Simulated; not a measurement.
**ZrO2 (slab): density, localisation and related maps**

Input

```
crystal:
  lattice:
    - [3.5987746938, 0.0, 0.0]
    - [0.0, 3.5987746938, 0.0]
    - [0.0, 0.0, 26.4512309546]
  atoms:
    - { symbol: O, position: [0.5, 0.0, 0.2835406796] }
    - { symbol: O, position: [0.0, 0.5, 0.2835406796] }
    - { symbol: Zr, position: [0.5, 0.5, 0.3316427508] }
    - { symbol: O, position: [0.0, 0.5, 0.379744822] }
    - { symbol: O, position: [0.5, 0.0, 0.379744822] }
    - { symbol: Zr, position: [0.0, 0.0, 0.4278468932] }
    - { symbol: O, position: [0.5, 0.0, 0.4759489644] }
    - { symbol: O, position: [0.0, 0.5, 0.4759489644] }
    - { symbol: Zr, position: [0.5, 0.5, 0.5240510356] }
    - { symbol: O, position: [0.0, 0.5, 0.5721531068] }
    - { symbol: O, position: [0.5, 0.0, 0.5721531068] }
    - { symbol: Zr, position: [0.0, 0.0, 0.620255178] }
    - { symbol: O, position: [0.5, 0.0, 0.6683572492] }
    - { symbol: O, position: [0.0, 0.5, 0.6683572492] }
    - { symbol: Zr, position: [0.5, 0.5, 0.7164593204] }
basis:
  ecutwfc: 500
kpoints:
  mp_grid: { grid: [7, 7, 1] }
hamiltonian:
  xc: r2scan
scf:
  occupations: { method: gaussian, width: 0.05 }
output:
  forces: true
  eigenvalues: true
  write_density: true
  write_potential: true
  elf: true
  volumetric_format: npy
relax:
  adjacent_minimum: "off"
  f_tol: 0.02
  max_steps: 60
efield:
  axis: 3
  dipole_correction: true
  ramp_width: 0.04
```

Run with:

```sh
dft run input.yaml --threads 2 --pin off --max-ram 5120MiB --backend cpu --events-out ev --progress --plain --runs-dir out
```

The fields are those of the relaxed geometry.

The SCF solution may not be the lowest one.

The calculation used an electronic-structure code, DFT r2SCAN, scalar-relativistic, plane waves, PAW.

Core electrons are frozen (PAW), and the valence fields are smoothed inside the atomic spheres.

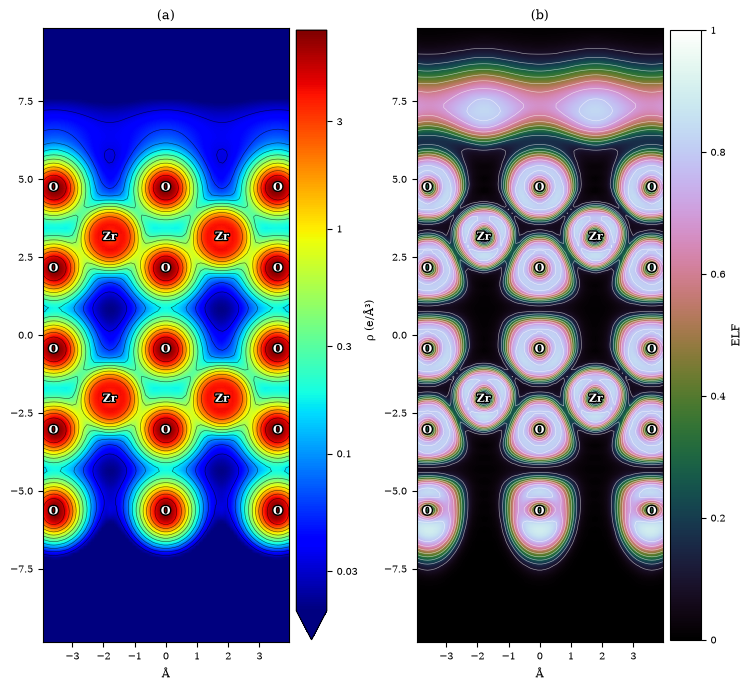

Figure 1. (a) valence charge density (pseudo); (b) ELF on the (100) plane of the calculation cell, a cut from vacuum to vacuum.

> What does the map show?

Atoms in the plane: O and Zr.
The density dies away to nearly zero in the vacuum.
The features right at Zr lie inside the PAW spheres, where the map follows smoothed inner orbitals and isn't to be read closely.

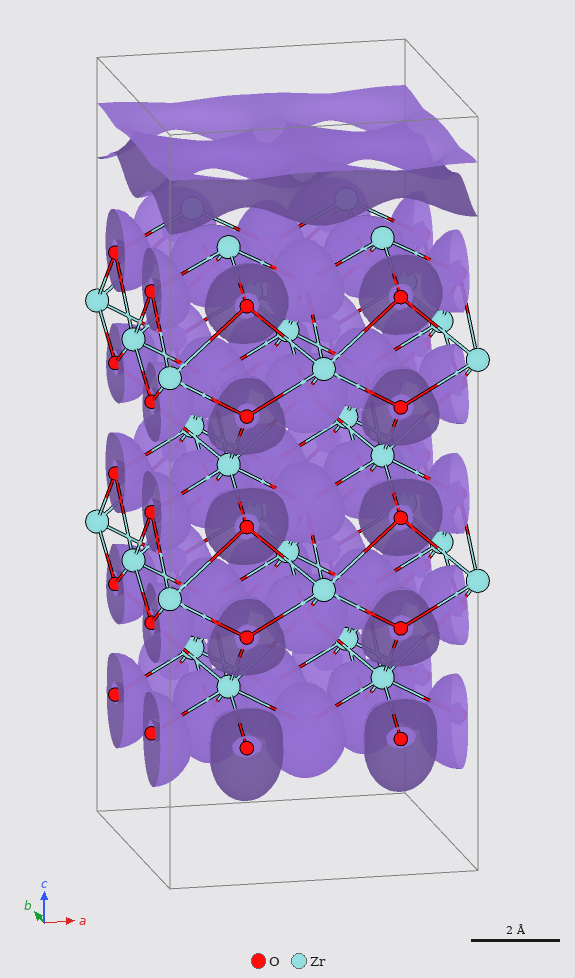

Figure 2. Isosurface of the electron localisation function at 0.6 (purple), seen slightly off an axis. Only the valence region is drawn (cores and ρ < 0.01 e/Å³ removed). Sticks mark near contacts.

> What do the ELF domains correspond to?

The ELF exceeds this value in ten regions wrapped around O (the valence shell of each) and sheets that run through the cell in two directions, counted in one cell of 15 atoms. Counts are for one cell; the picture repeats the cell along the surface.


Zr–O (2.03 Å): the ELF peaks at about 0.80 in the valence shell of O, 0.6 Å from its nucleus, and drops to about 0.25 between the two atoms: no shared electron pair shows on this line.

The r2SCAN relaxation behind this (15 atoms in its input) needed 3.9 min (wall time) on 2 threads of Intel Xeon Platinum 8488C (Sapphire Rapids), with a peak memory of 1.5 GiB. The host was shared, and the program was a development build.
